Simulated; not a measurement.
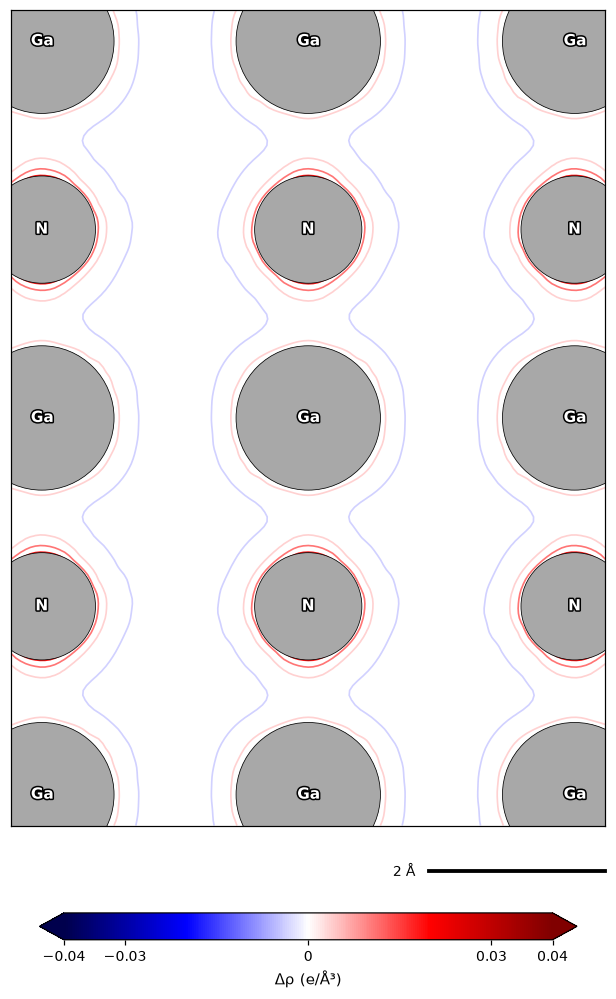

GaN. Difference of the valence pseudo-densities of two functionals at the same geometry, on the (011̄) plane of the calculation cell: one of B3LYP and PBEsol0 less the other.

Space group Fm-3m; a cell that goes back to a database of computed crystals (as listed there, or changed since), not necessarily the ambient phase.

Both computed with an electronic-structure code (plane waves, PAW), on the same k-point mesh. Grey discs cover the atomic cores.

```
Ga N
1.0
     0.00000    2.13524    2.13524
     2.13524    0.00000    2.13524
     2.13524    2.13524    0.00000
Ga N
1 1
Cartesian
  0.0000 0.0000 0.0000
  2.1352 2.1352 2.1352
```

**Which was subtracted from which, and what does the map show?**

It is B3LYP less PBEsol0. Against PBEsol0, B3LYP gives less density in the space between the atoms (−0.008 e/Å³ on average).

Time and hardware: of two timed runs behind this (inputs of 2 atoms), the shorter needed 37 s of wall time and the longer 47 s, on one NVIDIA H100 GPU, with 2 threads of AMD EPYC 7R13 (Zen 3). The hosts were shared, so the times are rough. The program was a development build.
